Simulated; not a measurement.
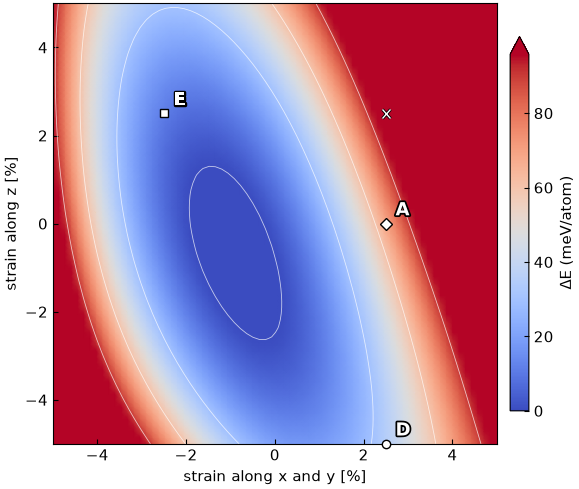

Pt (P6_3/mmc, No. 194; 2 atoms in the cell). The cell is strained homogeneously, by one strain along x and y and another along z, with fractional coordinates fixed (x along [1 0 0], z along [0 0 1] of the conventional cell). First axis: strain along x and y. Second axis: strain along z. The scan uses a 5 × 5 grid. At 1 point there is no value. Points are written as (first, second). Energies: meV/atom, counted from the lowest grid point. The reference cell is the one listed in the database, not relaxed at this level. Theory: DFT r2SCAN, scalar-relativistic, plane waves, PAW. Settings: cutoff 500 eV, k-mesh 18×18×10 in the order of the run's cell vectors, gaussian smearing 0.15 eV, no spin polarisation.

The picture shows a smooth colour map with a few white contour lines, crosses at grid points without a value, one colour for all values above the top of the scale, lettered points. Between grid points the surface is interpolated.

> Rank the lettered points by energy, lowest first.

E (11 meV/atom), D (35 meV/atom), A (69 meV/atom).
